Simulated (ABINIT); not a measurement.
**Au: single-point calculation**

System: Au (Fm-3m, 1 atom in the cell).
Method: Kohn-Sham DFT of a periodic cell, LDA, JTH PAW LDA v2.0, no spin polarisation (ABINIT 10.8.3).

The structure derives from an entry of the Crystallography Open Database.

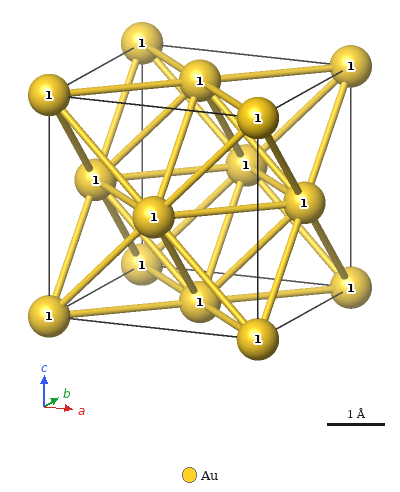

Figure 1. The input geometry (ball-and-stick view of the cell 4 times as large as that of the calculation, set on its symmetry axes, seen slightly off an axis; atoms are numbered from 1 in the order of the input).

**Input**
```
# Pseudopotentials
pp_dirpath "./"
pseudos "Au.LDA_PW-JTH.xml"

# Structure
acell 2.8779245994 2.8779245994 2.8779245994 Angstrom
rprim
     0.0000000000     0.7071067812     0.7071067812
     0.7071067812     0.0000000000     0.7071067812
     0.7071067812     0.7071067812     0.0000000000
ntypat 1
znucl 79
natom 1
typat 1
xred
     0.0000000000     0.0000000000     0.0000000000

# Plane-wave basis
ecut 25.0
pawecutdg 47.0

# k points
kptopt 1
ngkpt 14 14 14
nshiftk 1
shiftk 0.0 0.0 0.0

# Exchange and correlation
ixc 7

# Bands and occupations
nband 10
occopt 3
tsmear 0.05 eV

# SCF cycle
nstep 100
tolvrs 1.0e-9

# Output
iomode 3
prtwf 0
prteig 0
prtebands 0
enunit 1
prtden 1
prtvha 1
prtvclmb 1
prtpot 1
```

Run on 1 thread of Arm Neoverse V2, 24 GiB of memory available, shared host.

Launch command:
```bash
abinit run.abi > log 2>&1
```

**Log**
```
.Version 10.8.3 of ABINIT
 Symmetries : space group Fm -3 m (#225); Bravais cF (face-center cubic)
================================================================================
 Values of the parameters that define the memory need of the present run
     intxc =       0    ionmov =       0      iscf =      17    lmnmax =      18
     lnmax =       6     mgfft =      27  mpssoang =       3    mqgrid =    3001
     natom =       1  nloc_mem =       2    nspden =       1   nspinor =       1
    nsppol =       1      nsym =      48    n1xccc =       1    ntypat =       1
    occopt =       3   xclevel =       1
       mpw =         692          nfft =       19683          nkpt =         104
 PAW method is used; the additional fine FFT grid is defined by:
   mgfftf=        36    nfftf =     46656
================================================================================
================================================================================

--------------------------------------------------------------------------------
------------- Echo of variables that govern the present computation ------------
--------------------------------------------------------------------------------
 -outvars: echo values of preprocessed input variables --------
            acell      5.4384893039E+00  5.4384893039E+00  5.4384893039E+00 Bohr
              amu      1.96966540E+02
             ecut      2.50000000E+01 Hartree
           enunit           1
                       outvar_i_n : Printing only first  50 k-points.
              ixc           7
                       outvar_i_n : Printing only first  50 k-points.
         kptrlatt       14    0    0      0   14    0      0    0   14
          kptrlen      7.61388503E+01
            natom           1
            nband          10
            ngfft          27      27      27
          ngfftdg          36      36      36
             nkpt         104
            nstep         100
             nsym          48
           ntypat           1
                       prtocc : prtvol=0, do not print more k-points.
           occopt           3
        pawecutdg      4.70000000E+01 Hartree
        prtebands           0
           prteig           0
           prtpot           1
         prtvclmb           1
           prtvha           1
            prtwf           0
            rprim      0.0000000000E+00  7.0710678120E-01  7.0710678120E-01
                       7.0710678120E-01  0.0000000000E+00  7.0710678120E-01
                       7.0710678120E-01  7.0710678120E-01  0.0000000000E+00
          spgroup         225
           tolvrs      1.00000000E-09
           tsmear      1.83746611E-03 Hartree
            typat      1
           useylm           1
                       outvars : Printing only first  50 k-points.
            znucl       79.00000

================================================================================

 chkinp: Checking input parameters for consistency.

================================================================================
== DATASET  1 ==================================================================

--- !DatasetInfo
iteration_state: {dtset: 1, }
dimensions: {natom: 1, nkpt: 104, mband: 10, nsppol: 1, nspinor: 1, nspden: 1, mpw: 692, }
cutoff_energies: {ecut:  25.0, pawecutdg:  47.0, }
electrons: {nelect:   1.10000000E+01, charge:   0.00000000E+00, occopt:   3.00000000E+00, tsmear:   1.83746611E-03, }
meta: {optdriver: 0, ionmov: 0, optcell: 0, iscf: 17, paral_kgb: 0, }
...

 Exchange-correlation functional for the present dataset will be:
  LDA: Perdew-Wang 92 LSD fit to Ceperley-Alder data - ixc=7
  J.P.Perdew and Y.Wang, PRB 45, 13244 (1992)

 Real(R)+Recip(G) space primitive vectors, cartesian coordinates (Bohr,Bohr^-1):
 R(1)=  0.0000000  3.8455927  3.8455927  G(1)= -0.1300190  0.1300190  0.1300190
 R(2)=  3.8455927  0.0000000  3.8455927  G(2)=  0.1300190 -0.1300190  0.1300190
 R(3)=  3.8455927  3.8455927  0.0000000  G(3)=  0.1300190  0.1300190 -0.1300190
 Unit cell volume ucvol=  1.1374173E+02 bohr^3
 Angles (23,13,12)=  6.00000000E+01  6.00000000E+01  6.00000000E+01 degrees

 Coarse grid specifications (used for wave-functions):

 getcut: wavevector=  0.0000  0.0000  0.0000  ngfft=  27  27  27
         ecut(hartree)=     25.000   => boxcut(ratio)=   2.12717

 Fine grid specifications (used for densities):

 getcut: wavevector=  0.0000  0.0000  0.0000  ngfft=  36  36  36
         ecut(hartree)=     47.000   => boxcut(ratio)=   2.14492

--- Pseudopotential description ------------------------------------------------
- pspini: atom type   1  psp file is ./Au.LDA_PW-JTH.xml
 Pseudopotential format is: paw10
 basis_size (lnmax)=  6 (lmn_size= 18), orbitals=   0   0   1   1   2   2
 Spheres core radius: rc_sph= 2.50869560
 Shapefunction is SIN type: shapef(r)=[sin(pi*r/rshp)/(pi*r/rshp)]**2
 Radius for shape functions =  2.26305713
 Compensation charge density is not taken into account in XC energy/potential

   3.74278742E+02                                ecore*ucvol(ha*bohr**3)
--------------------------------------------------------------------------------

================================================================================

--- !BeginCycle
iteration_state: {dtset: 1, }
solver: {iscf: 17, nstep: 100, nline: 4, wfoptalg: 10, }
tolerances: {tolvrs: 1.00E-09, }
...

     iter   Etot(hartree)      deltaE(h)  residm     nres2
 ETOT  1  -34.144581417055    -3.414E+01 7.431E-01 1.882E+01
 ETOT  2  -34.388681749420    -2.441E-01 1.556E-01 2.090E+01
 ETOT  3  -34.330504972757     5.818E-02 1.737E-02 4.590E+00
 ETOT  4  -34.323460332102     7.045E-03 1.176E-02 3.699E-01
 ETOT  5  -34.325456310257    -1.996E-03 5.614E-03 8.028E-02
 ETOT  6  -34.325824170846    -3.679E-04 3.396E-03 1.137E-02
 ETOT  7  -34.325861430446    -3.726E-05 4.131E-03 6.692E-03
 ETOT  8  -34.325912519611    -5.109E-05 4.413E-03 2.861E-03
 ETOT  9  -34.325911768576     7.510E-07 5.329E-03 3.880E-04
 ETOT 10  -34.325911302360     4.662E-07 5.048E-03 7.803E-05
 ETOT 11  -34.325911987043    -6.847E-07 5.771E-03 4.712E-04
 ETOT 12  -34.325911776077     2.110E-07 4.417E-03 1.956E-04
 ETOT 13  -34.325911533084     2.430E-07 2.523E-03 1.747E-06
 ETOT 14  -34.325911583927    -5.084E-08 2.337E-03 2.136E-07
 ETOT 15  -34.325911590979    -7.051E-09 5.291E-04 2.365E-06
 ETOT 16  -34.325911589223     1.756E-09 7.513E-04 2.930E-07
 ETOT 17  -34.325911588972     2.506E-10 1.759E-04 2.380E-08
 ETOT 18  -34.325911589048    -7.589E-11 2.810E-04 6.875E-09
 ETOT 19  -34.325911589045     3.524E-12 6.012E-05 1.093E-10

 At SCF step   19       nres2   =  1.09E-10 < tolvrs=  1.00E-09 =>converged.

 Cartesian components of stress tensor (hartree/bohr^3)
  sigma(1 1)=  9.83882554E-05  sigma(3 2)=  0.00000000E+00
  sigma(2 2)=  9.83882554E-05  sigma(3 1)=  0.00000000E+00
  sigma(3 3)=  9.83882554E-05  sigma(2 1)=  0.00000000E+00

--- !ResultsGS
iteration_state: {dtset: 1, }
comment   : Summary of ground state results
lattice_vectors:
- [  0.0000000,   3.8455927,   3.8455927, ]
- [  3.8455927,   0.0000000,   3.8455927, ]
- [  3.8455927,   3.8455927,   0.0000000, ]
lattice_lengths: [   5.43849,    5.43849,    5.43849, ]
lattice_angles: [ 60.000,  60.000,  60.000, ] # degrees, (23, 13, 12)
lattice_volume:   1.1374173E+02
convergence: {deltae:  3.524E-12, res2:  1.093E-10, residm:  6.012E-05, diffor: null, }
etotal    :  -3.43259116E+01
entropy   :   0.00000000E+00
fermie    :   2.85150996E-01
cartesian_stress_tensor: # hartree/bohr^3
- [  9.83882554E-05,   0.00000000E+00,   0.00000000E+00, ]
- [  0.00000000E+00,   9.83882554E-05,   0.00000000E+00, ]
- [  0.00000000E+00,   0.00000000E+00,   9.83882554E-05, ]
pressure_GPa:  -2.8947E+00
xred      :
- [  0.0000E+00,   0.0000E+00,   0.0000E+00, Au]
cartesian_forces: # hartree/bohr
- [ -0.00000000E+00,  -0.00000000E+00,  -0.00000000E+00, ]
force_length_stats: {min:   0.00000000E+00, max:   0.00000000E+00, mean:   0.00000000E+00, }
...

 Integrated electronic density in atomic spheres:
 ------------------------------------------------
 Atom  Sphere_radius  Integrated_density
    1        2.50870          9.50479617

================================================================================

 ----iterations are completed or convergence reached----

 Mean square residual over all n,k,spin=   22.403E-08; max=  60.122E-06
 reduced coordinates (array xred) for    1 atoms
       0.000000000000      0.000000000000      0.000000000000
 rms dE/dt=  0.0000E+00; max dE/dt=  0.0000E+00; dE/dt below (all hartree)
    1       0.000000000000      0.000000000000      0.000000000000

 cartesian coordinates (angstrom) at end:
    1      0.00000000000000     0.00000000000000     0.00000000000000

 cartesian forces (hartree/bohr) at end:
    1     -0.00000000000000    -0.00000000000000    -0.00000000000000
 frms,max,avg= 0.0000000E+00 0.0000000E+00   0.000E+00  0.000E+00  0.000E+00 h/b

 cartesian forces (eV/Angstrom) at end:
    1     -0.00000000000000    -0.00000000000000    -0.00000000000000
 frms,max,avg= 0.0000000E+00 0.0000000E+00   0.000E+00  0.000E+00  0.000E+00 e/A
 length scales=  5.438489303879  5.438489303879  5.438489303879 bohr
              =  2.877924599400  2.877924599400  2.877924599400 angstroms
 Fermi (or HOMO) energy (eV) =   7.75935   Average Vxc (eV)= -12.02068
 Eigenvalues (   eV  ) for nkpt= 104  k points:
 kpt#   1, nband= 10, wtk=  0.00036, kpt=  0.0000  0.0000  0.0000 (reduced coord)
  -2.24839    3.07339    3.07339    3.07339    4.64091    4.64091   22.99576   26.88985
  26.88985   26.88985
 prteigrs : prtvol=0 or 1, do not print more k-points.

--- !EnergyTerms
iteration_state     : {dtset: 1, }
comment             : Components of total free energy in Hartree
kinetic             :  9.27700298983228E+00
hartree             :  3.55790215730172E+00
xc                  : -3.00328756473957E+00
Ewald energy        : -3.60652023702125E+01
psp_core            :  3.29060173571027E+00
local_psp           : -1.36150957973928E+01
PAW spherical_terms :  2.23226221684487E+00
internal            : -3.43258166326558E+01
'-kT*entropy'       : -8.70322521993286E-05
total_energy        : -3.43259036649080E+01
total_energy_eV     : -9.34055422868146E+02
...

--- !EnergyTermsDC
iteration_state     : {dtset: 1, }
comment             : '"Double-counting" decomposition of free energy'
band_energy         :  1.42587820723732E+00
Ewald energy        : -3.60652023702125E+01
psp_core            :  3.29060173571027E+00
xc_dc               : -2.97891922966750E+00
PAW spherical_terms :  1.81710014012371E-03
internal            : -3.43258245567923E+01
'-kT*entropy'       : -8.70322521993286E-05
total_energy_dc     : -3.43259115890445E+01
total_energy_dc_eV  : -9.34055638494886E+02
...

--- !EnergyTermsWithPAWCore
iteration_state     : {dtset: 1, }
comment             : 'Components of total free energy, including PAW core contributions'
Total energy        : -1.90015289160542E+04
Total energy DC     : -1.90015289239784E+04
Total energy (eV)   : -5.17057942598928E+05
Total energy DC (eV): -5.17057942814555E+05
...

 Cartesian components of stress tensor (hartree/bohr^3)
  sigma(1 1)=  9.83882554E-05  sigma(3 2)=  0.00000000E+00
  sigma(2 2)=  9.83882554E-05  sigma(3 1)=  0.00000000E+00
  sigma(3 3)=  9.83882554E-05  sigma(2 1)=  0.00000000E+00

-Cartesian components of stress tensor (GPa)         [Pressure= -2.8947E+00 GPa]
- sigma(1 1)=  2.89468241E+00  sigma(3 2)=  0.00000000E+00
- sigma(2 2)=  2.89468241E+00  sigma(3 1)=  0.00000000E+00
- sigma(3 3)=  2.89468241E+00  sigma(2 1)=  0.00000000E+00

== END DATASET(S) ==============================================================
================================================================================

 -outvars: echo values of variables after computation  --------
            acell      5.4384893039E+00  5.4384893039E+00  5.4384893039E+00 Bohr
           etotal     -3.4325911589E+01
            fcart     -0.0000000000E+00 -0.0000000000E+00 -0.0000000000E+00
            rprim      0.0000000000E+00  7.0710678120E-01  7.0710678120E-01
                       7.0710678120E-01  0.0000000000E+00  7.0710678120E-01
                       7.0710678120E-01  7.0710678120E-01  0.0000000000E+00
           strten      9.8388255374E-05  9.8388255374E-05  9.8388255374E-05
                       0.0000000000E+00  0.0000000000E+00  0.0000000000E+00
 Calculation completed.
```

**Results in brief**

| quantity | value |
| --- | --- |
| outcome | converged |
| space group (tolerance 0.01 Å) | Fm-3m (225) |
| electrons treated | 11 |
| free energy | −934.0556 eV |
| Fermi energy | 7.759 eV |
| gap on the k-point mesh | none (metallic) |
| pressure | −2.89 GPa |
| largest force (length of the vector) | under 0.001 eV/Å |
| wall time | 28 s |
| peak memory | 0.11 GiB |

**Remarks**

Spin–orbit coupling is left out, which matters for Au.
